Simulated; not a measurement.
**A series of single points on GaP**

System: GaP (Imm2, 2 atoms in the cell).
Method: DFT r2SCAN, scalar-relativistic, plane waves, PAW, no spin polarisation.

The 6 runs differ only in the geometry, by a strain of the cell at fixed fractional positions. Against run 4, the strain is εyy = −0.01 η, εyz = η and εzz = −0.01 η. The structure derives from an entry of the Crystallography Open Database.

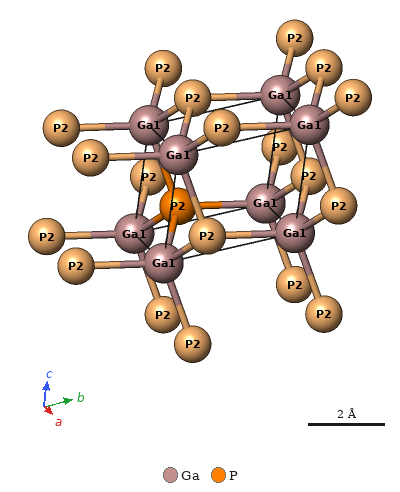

Figure 1. The structure of run 4 (ball-and-stick view of the reduced cell, seen slightly off an axis; neighbours outside the cell are drawn fainter; atoms are numbered from 1 in the order of the input). An atom can appear more than once, as a periodic image.

## Input of run 4
```yaml
crystal:
  lattice:
    - [0.0, 2.7559090625, 2.7559090625]
    - [2.72525, 0.0306590625, 2.72525]
    - [2.72525, 2.72525, 0.0306590625]
  atoms:
    - { symbol: Ga, position: [0.0, 0.0, 0.0] }
    - { symbol: P, position: [0.75, 0.75, 0.75] }
basis:
  ecutwfc: 500
kpoints:
  mp_grid: { grid: [8, 8, 8] }
hamiltonian:
  xc: r2scan
scf:
  occupations: { method: gaussian, width: 0.05 }
output:
  forces: true
  stress: true
  eigenvalues: true
```

Command:
```bash
dft run input.yaml --threads 1 --pin off --max-ram 2560MiB --backend cpu --events-out ev --progress --plain --runs-dir out
```

Lattice vectors (Å) and fractional positions of run 4:
```
   0.000000    2.755909    2.755909
   2.725250    0.030659    2.725250
   2.725250    2.725250    0.030659
Ga  0.000000  0.000000  0.000000
P   0.750000  0.750000  0.750000
```

Run 3 differs from it as follows:
```diff
-    - [0.0, 2.7559090625, 2.7559090625]
-    - [2.72525, 0.0306590625, 2.72525]
-    - [2.72525, 2.72525, 0.0306590625]
+    - [0.0, 2.745689375, 2.745689375]
+    - [2.72525, 0.020439375, 2.72525]
+    - [2.72525, 2.72525, 0.020439375]
```

## Results, with one run withheld

| run | strain parameter η (%) | free energy per atom, from the lowest run given (meV) | pressure (GPa) | gap on the mesh (eV) |
| --- | --- | --- | --- | --- |
| 1 | −2.6253 | 5.04 | 0.16 | 1.73 |
| 2 | −0.7501 | 0.00 | 0.05 | 1.88 |
| 3 | −0.3750 | ? | ? | ? |
| 4 | 0.0000 | 2.68 | 0.11 | 1.79 |
| 5 | 0.7501 | 8.06 | 0.22 | 1.67 |
| 6 | 1.5002 | 16.15 | 0.40 | 1.56 |

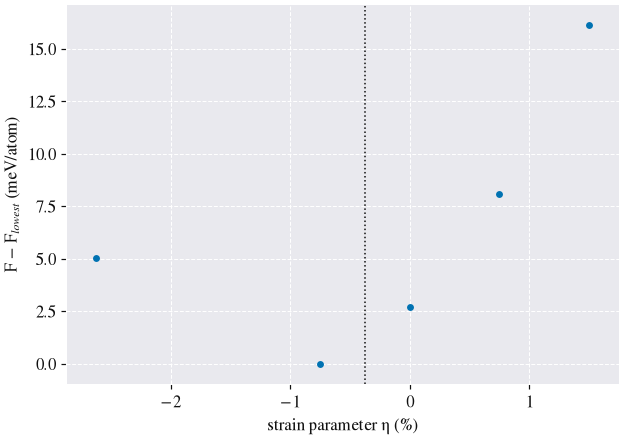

Figure 2. Free energy per atom of the runs given; the dotted line marks run 3.

What should run 3 give?

A cubic polynomial in the coordinate, fitted to the 5 runs given, misses them by under 0.01 meV per atom. With x = η + 0.2250, it reads F = 1.5932 + 4.2913 x + 2.3962 x² + 0.0042167 x³ (meV per atom). At run 3 it gives 1.00 meV per atom, and the run itself gives 1.01. The fit has its minimum at η = −1.1226 %. The gap on the mesh lies between 1.56 eV (run 6) and 1.88 eV (run 2); run 3 has 1.84 eV. These are gaps of this functional on this mesh, which can miss the band edges; they aren't the measured gap.

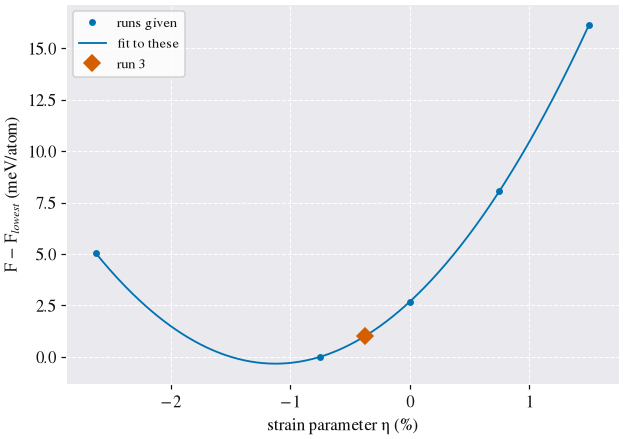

Figure 3. The fit and the withheld run.

## Output, shortened to warnings, some set-up lines, iterations and results (run 3)
```
Basis set: ecut = 500 eV, 997 PW (Γ), exchange–correlation on 120×120×120 points (64 copies of the dense FFT grid, shifted against one another)
Symmetry: 4 space group operations
k-points: 95 of 512 (time reversal used)
Initial density: superposition of atomic densities (neutral atoms: chi_scale 0, normalization atom), corrected by the library's trained network
[...]
SCF iter   1: F=—  HF=-4550.470948 eV  |F-HF|=—  |Δ(HF+E_count)|=         —  Δρ=8.74e-3  dr2=1.83e-2  dr2_τ=7.38e-3  ethr=1.77e-3  ⟨swp⟩=5.8  Hψ=7901  notcnv=0
SCF iter   2: F=—  HF=-4550.481463 eV  |F-HF|=—  |Δ(HF+E_count)|=   1.05e-2  Δρ=2.32e-3  dr2=3.06e-3  dr2_τ=9.66e-5  ethr=1.02e-4  ⟨swp⟩=2.6  Hψ=3313  notcnv=0
SCF iter   3: F=—  HF=-4550.479954 eV  |F-HF|=—  |Δ(HF+E_count)|=   1.51e-3  Δρ=1.72e-3  dr2=5.13e-4  dr2_τ=7.43e-6  ethr=1.70e-5  ⟨swp⟩=2.0  Hψ=2455  notcnv=0
SCF iter   4: F=—  HF=-4550.480183 eV  |F-HF|=—  |Δ(HF+E_count)|=   2.29e-4  Δρ=2.39e-4  dr2=3.97e-5  dr2_τ=4.74e-7  ethr=2.85e-6  ⟨swp⟩=2.9  Hψ=2102  notcnv=0
SCF iter   5: F=—  HF=-4550.480171 eV  |F-HF|=—  |Δ(HF+E_count)|=   1.17e-5  Δρ=8.19e-5  dr2=2.33e-6  dr2_τ=2.94e-8  ethr=2.21e-7  ⟨swp⟩=2.0  Hψ=1529  notcnv=0
SCF iter   6: F=-4550.480171 eV  HF=-4550.480171 eV  |F-HF|=5.60e-8  |Δ(HF+E_count)|=   5.57e-7  Δρ=9.59e-6  dr2=3.75e-8  dr2_τ=3.36e-9  ethr=5.56e-10  ⟨swp⟩=5.0  Hψ=7441  …
SCF 1 converged in 6 iterations: F = -4550.480171 eV  dr2 = 3.75e-8
SCF converged after 6 iterations
Free energy (F): -4550.480171 eV
Harris-Foulkes:  -4550.480171 eV  (|F-HF|=5.60e-8)
Internal energy: -4550.480171 eV  (E = F + TS)
E sigma→0 (E₀):  -4550.480171 eV
Fermi energy:    7.845904 eV
--- Per-component energies (eV) ---
  E_band       = -67.614767
  E_kinetic    = 185.488550
  E_local      = -2202.745028  (includes V_loc(G=0)·N_el)
  E_nonlocal   = 460.450640
  E_hartree    = 1020.506706
  E_xc         = -120.993346
  E_vxc        = -124.838992  (∫ρ·V_xc dr)
  E_paw        = -2579.822235  (= ΣΔE_a)
  E_vpaw       = -433.004350  (= ΣTr[D̂ρ^β])
  E_aug_tail   = -0.000045  (compensation charges beyond the density's cutoff)
  E_vtau       = 6.015842  (kinetic-family band-sum trace: ∫τ·v_τ [+ j·A + Jᵃ·Aᵃ] dr)
  E_ewald      = -1312.621501
  E_core_change = -0.743912  (= ΣΔE_core)
  E_smearing   = -0.000000  (= −TS)
  E_closure    = 0.000000  (closes the sum)
  Σ components = -4550.480171   (vs F -4550.480171, Δ=0.00e0)
--- Forces (eV/Å), atoms counted from 1 ---
  atom   1  Ga    -0.11106485     0.00000000    -0.00000000
  atom   2  P      0.11105931    -0.00000000     0.00000000
  max |Σ_I F_I| component: 5.54e-6 eV/Å
--- Stress (GPa, compression-positive) ---
        0.062906       0.000000      -0.000000
        0.000000       0.076162      -1.416100
       -0.000000      -1.416100       0.076162
  P = ⅓ Tr σ = 0.0717 GPa (0.717 kbar)
```

Time and hardware: 6 timed runs behind this (r2SCAN single point; inputs of 2 atoms) took 20 to 25 s of wall time each (median 21 s), on one thread of Intel Xeon at 2.5 GHz (Skylake/Cascade Lake). The hosts were shared, so the times are rough. The program was a development build.
